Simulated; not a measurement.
CrB2: several calculations on one system

### Relaxation

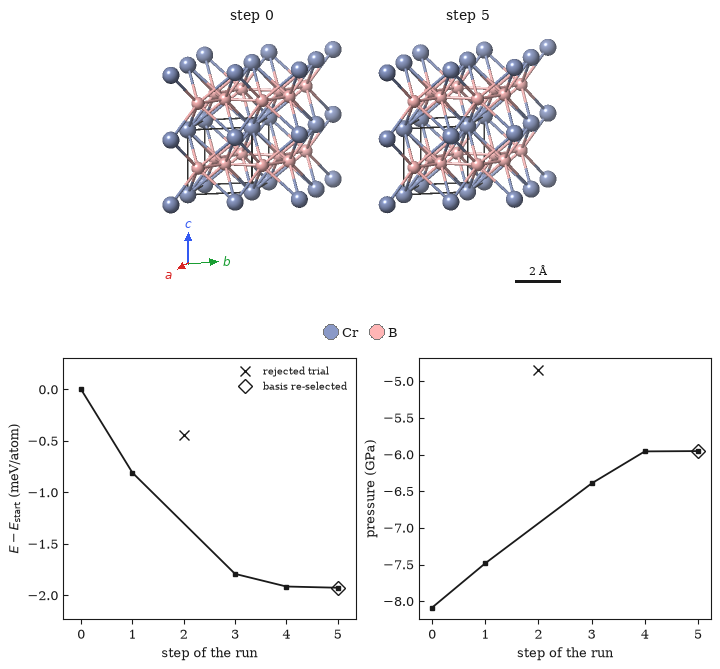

First and last geometry of a relaxation of a crystal of CrB$_{2}$ (set up in P6/mmm), with the history of the run. A ball-and-stick model of the cell of the calculation, repeated 2 × 2 × 2 with one cell outlined, seen slightly off an axis.

Case: volume × 1.03, shape and atoms relaxed.

Theory: DFT PBEsol, scalar-relativistic, plane waves, PAW.

Input file:
```yaml
crystal:
  lattice:
    - [2.9882705625, 0.0, 0.0]
    - [-1.4941352813, 2.5879182205, 0.0]
    - [0.0, 0.0, 2.9447296659]
  atoms:
    - { symbol: Cr, position: [0.0, 0.0, 0.0], spin: 0.55 }
    - { symbol: B, position: [0.3333333333, 0.6666666667, 0.5] }
    - { symbol: B, position: [0.6666666667, 0.3333333333, 0.5] }
basis:
  ecutwfc: 420
kpoints:
  mp_grid: { grid: [18, 18, 14] }
hamiltonian:
  xc: pbesol
scf:
  occupations: { method: gaussian, width: 0.1 }
output:
  forces: true
  stress: true
  eigenvalues: true
  populations: true
magnetization:
  spin_polarized: true
relax:
  adjacent_minimum: "off"
  f_tol: 0.01
  max_steps: 30
  cell: { stress_tol: 0.1, fix: [volume] }
```

Command:
```bash
dft run input.yaml --threads 1 --pin off --max-ram 2560MiB --backend cpu --events-out ev --progress --plain --runs-dir out
```

**Read the history and describe the run.**

It converged. Over 3 accepted moves (5 points after the start) the energy falls by 1.9 meV per atom. All forces vanish by symmetry, so only the cell relaxes. Pressure: −8.09 GPa at the start and −5.95 GPa at the end. The line search rejected the trial step at point 2 of the run, counted from 0. The SCF was repeated once at an unchanged geometry on a basis and grid sized afresh for the cell, which shifted the energy by less than 0.05 meV per atom at most. The atoms keep their places relative to the cell (all moves are under 0.005 Å). The drawn cell changes at constant volume: a = b 2.988 → 2.962 Å (−0.9 %), c 2.945 → 2.997 Å (+1.8 %). Among the contacts that change: B2–B3 1.725 → 1.710 Å, Cr1–B2 2.268 → 2.274 Å. The space group stays P6/mmm (No. 191). Cost: 110 s on 1 thread of Arm Neoverse V1, with other jobs on the host, peak memory 0.46 GiB.

### Relaxation

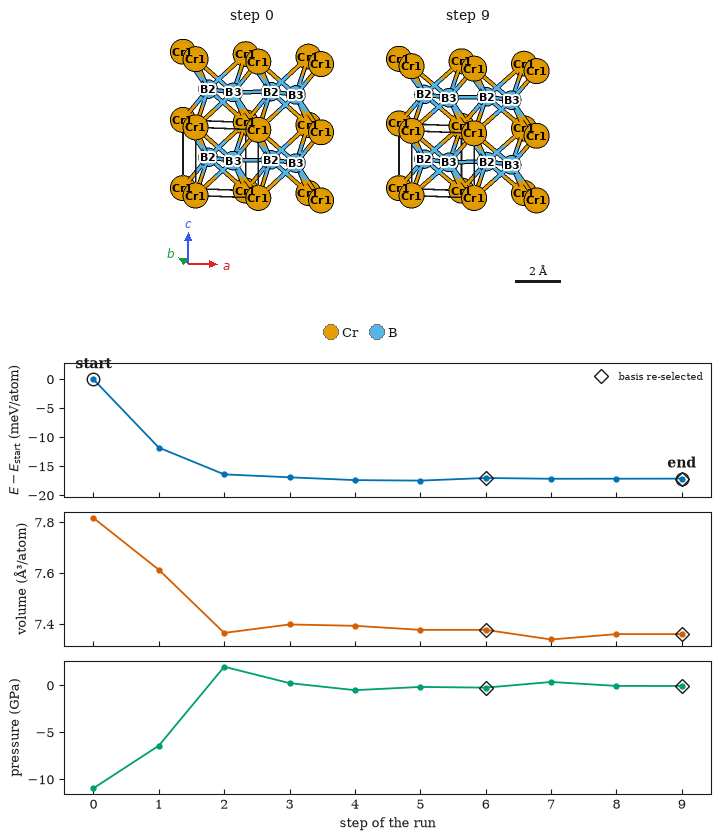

First and last geometry of a relaxation of crystalline CrB₂ (set up in P6/mmm) (coarse preliminary run), with the history of the run. A ball-and-stick model of the cell of the calculation, repeated 2 × 1 × 2 with one cell outlined, seen slightly off an axis.

The calculation used an electronic-structure code, DFT PBEsol, scalar-relativistic, plane waves, PAW.

The input:
```yaml
crystal:
  lattice:
    - [2.9700019705, 0.0, 0.0]
    - [-1.4850009853, 2.5720971558, 0.0]
    - [0.0, 0.0, 3.07]
  atoms:
    - { symbol: Cr, position: [0.0, 0.0, 0.0], spin: 1.26 }
    - { symbol: B, position: [0.3333333333, 0.6666666667, 0.5] }
    - { symbol: B, position: [0.6666666667, 0.3333333333, 0.5] }
basis:
  ecutwfc: 420
kpoints:
  mp_grid: { grid: [6, 6, 6] }
hamiltonian:
  xc: pbesol
scf:
  occupations: { method: gaussian, width: 0.1 }
output:
  forces: true
  stress: true
  eigenvalues: true
  populations: true
magnetization:
  spin_polarized: true
relax:
  adjacent_minimum: "off"
  f_tol: 0.05
  max_steps: 80
  cell: { stress_tol: 0.5 }
```

Run as
```bash
dft run input.yaml --threads 1 --pin off --max-ram 2560MiB --backend cpu --events-out ev --progress --plain --runs-dir out
```

### What do the curves and the structures tell?

It converged. The energy falls by 17.1 meV per atom in 7 accepted moves (9 points after the start). All forces vanish by symmetry, so only the cell relaxes. Pressure: −10.93 GPa at the start and −0.05 GPa at the end. The SCF was repeated twice at an unchanged geometry on a basis and grid sized afresh for the cell, which shifted the energy by 0.4 meV per atom at most. No atom moves by more than 0.005 Å relative to the cell. Cell: a = b 2.970 → 2.959 Å (−0.4 %), c 3.070 → 2.912 Å (−5.2 %). Volume −5.8 %. Among the contacts that change: Cr1–B2 2.301 → 2.245 Å, B2–B3 1.715 → 1.709 Å. The space group stays P6/mmm (No. 191).

```
step  E − E(0), meV/atom  pressure, GPa  volume, Å³/atom                      note
   0                0.00         -10.93            7.817                          
   1              -11.77          -6.40            7.614                          
   2              -16.38           1.99            7.365                          
   3              -16.88           0.25            7.399                          
   4              -17.37          -0.50            7.393                          
   5              -17.45          -0.16            7.377                          
   6              -17.00          -0.23            7.377  same geometry, new basis
   7              -17.13           0.37            7.339                          
   8              -17.12          -0.05            7.361                          
   9              -17.11          -0.05            7.361  same geometry, new basis
```

### A change

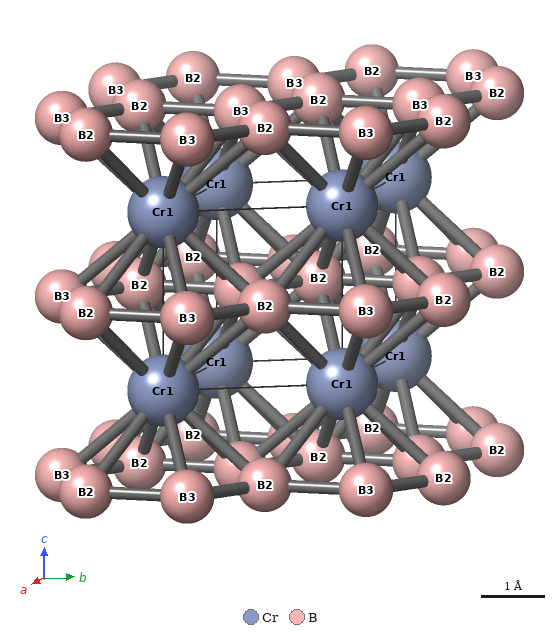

This is crystalline CrB$_{2}$ (set up in P6/mmm). A ball-and-stick model of the cell of the calculation, seen slightly off an axis.

Method: DFT PBEsol, scalar-relativistic, plane waves, PAW. Settings: plane-wave cutoff 420 eV; k-point mesh 18 × 18 × 14; occupations gaussian; smearing width 0.1 eV; collinear spin.

Now this is done to it. The volume is changed by +6.0 %. The cell's shape and the atoms are relaxed at that volume.

The input:
```yaml
crystal:
  lattice:
    - [2.9904049228, 0.0, 0.0]
    - [-1.4952024614, 2.5897666308, 0.0]
    - [0.0, 0.0, 3.0261740818]
  atoms:
    - { symbol: Cr, position: [0.0, 0.0, 0.0], spin: 0.55 }
    - { symbol: B, position: [0.3333333333, 0.6666666667, 0.5] }
    - { symbol: B, position: [0.6666666667, 0.3333333333, 0.5] }
basis:
  ecutwfc: 420
kpoints:
  mp_grid: { grid: [18, 18, 14] }
hamiltonian:
  xc: pbesol
scf:
  occupations: { method: gaussian, width: 0.1 }
output:
  forces: true
  stress: true
  eigenvalues: true
  populations: true
magnetization:
  spin_polarized: true
relax:
  adjacent_minimum: "off"
  f_tol: 0.01
  max_steps: 30
  cell: { stress_tol: 0.1, fix: [volume] }
```

Run as
```bash
dft run input.yaml --threads 1 --pin off --max-ram 2560MiB --backend cpu --events-out ev --progress --plain --runs-dir out
```

Question: What does the calculation give for the changed structure?

Answer: Energy change: +15.9 meV per atom. The pressure goes from 0.0 to −12.0 GPa. The absolute magnetisation per cell goes from 0.56 to 1.16 μB (net moment 0.55 and 1.09 μB). The volume changes by +6.0 %, with a = b 2.959 → 2.982 Å (+0.8 %), c 2.916 → 3.044 Å (+4.4 %). No atom moves by more than 0.005 Å relative to the cell. Among the bonded contacts that change: B–Cr 2.246 → 2.298 Å, B–B 1.708 → 1.722 Å. The space group stays P6/mmm (No. 191).

Drawn alike, the variant:

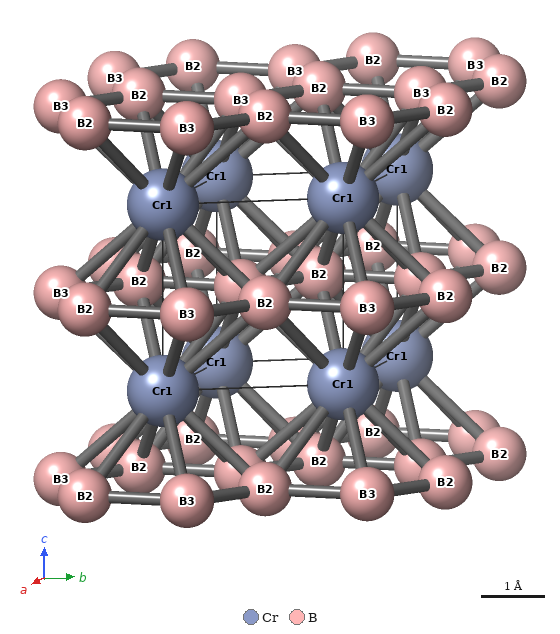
